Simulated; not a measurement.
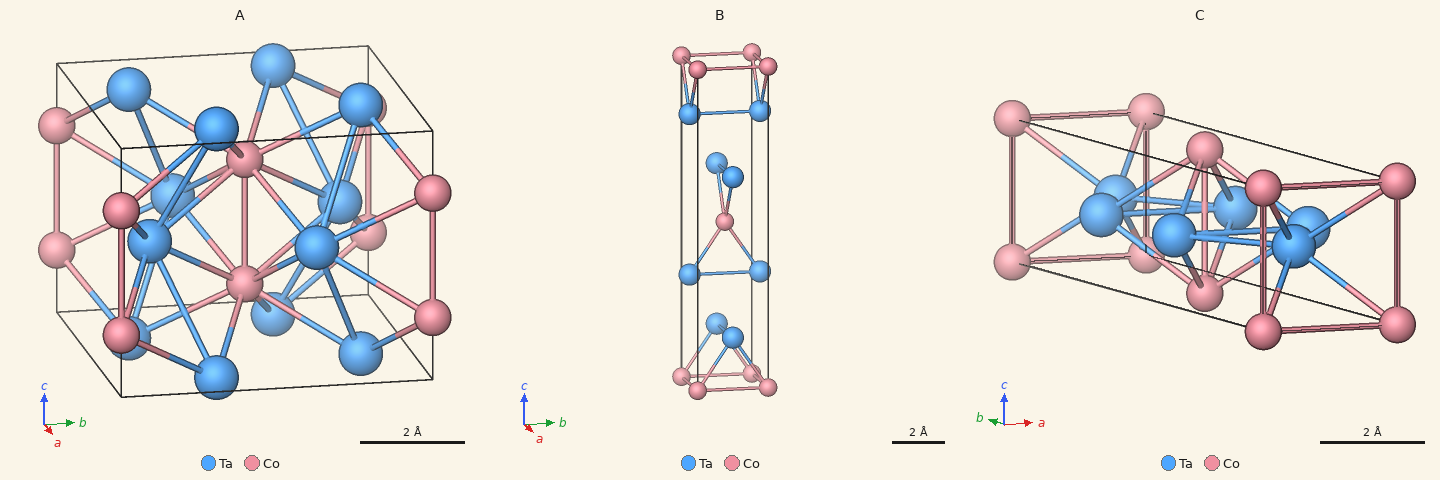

Three structures of Ta$_{2}$Co, each relaxed to rest (conventional cells in solid outline, small ones repeated, each panel with its own scale). Method: DFT PBE, scalar-relativistic, plane waves, PAW, without spin polarisation (spin-restricted runs, not always the ground states).

Question: Name the structure in each panel.

Answer: A: 12 atoms a cell on a body-centred tetragonal lattice, I4/mcm; B: 6 atoms a cell on a primitive tetragonal lattice, P4_2/nmc; C: 6 atoms a cell on a base-centred orthorhombic lattice, Cmmm.

Question: Which of these is lowest in energy, and how far above it do the others lie?

Answer: A, then C (+417 meV/atom) and B (+693 meV/atom), energies at zero smearing.

Question: Collect the results in a table.

Answer:
| panel | structure | E − E(lowest) (meV/atom) | volume (Å³/atom) | gap (eV) |
| --- | --- | --- | --- | --- |
| A | I4/mcm | 0 | 15.6 | metal |
| C | Cmmm | 417 | 16.0 | metal |
| B | P4_2/nmc | 693 | 16.9 | metal |

Some of these may be structure types tried for this composition rather than known phases, and the most stable form need not be among them. Gaps are taken on the k-mesh, the band path or extra points of each run.

Cost: 3 timed runs behind this (PBE cell relaxation; inputs of 3 to 6 atoms) needed 43 s to 4 min of wall time each, on 1 to 4 threads of various Arm Neoverse and Intel Xeon processors. The hosts were shared, so the times are rough. The program was a development build.
